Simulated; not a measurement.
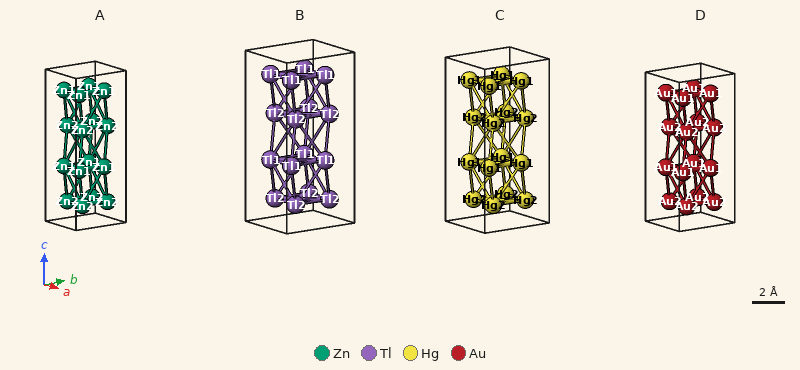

One structure type (space group P6_3/mmc for the parent) with different elements on its sites, each relaxed in cell and atoms to zero pressure (within 0.1 GPa). The picture is a ball-and-stick view of the cell of the calculation, repeated to show the pattern, seen slightly off an axis.

The calculation used DFT PBE+D3(BJ), scalar-relativistic, plane waves, PAW. Settings: plane-wave cutoff 420 eV; occupations gaussian; smearing width 0.1 eV; no spin polarisation. The k-mesh is chosen for each cell (18×18×10, 15×15×8).

**Give the formulas, and rank the crystals by volume per atom, smallest first.**

A = Zn (14.3 Å³), D = Au (17.3 Å³), C = Hg (25.7 Å³), B = Tl (29.6 Å³).

**Which have a band gap?**

Zn: metallic; Tl: metallic; Hg: metallic; Au: metallic.

Time and hardware: 4 of the runs behind this (PBE+D3(BJ) cell relaxation; inputs of 2 atoms) took 15 s to 1.8 min of wall time each, on one thread of Arm Neoverse V1 or Arm Neoverse V2 (where recorded). Some hosts were shared, so the times are rough. The program was a development build.
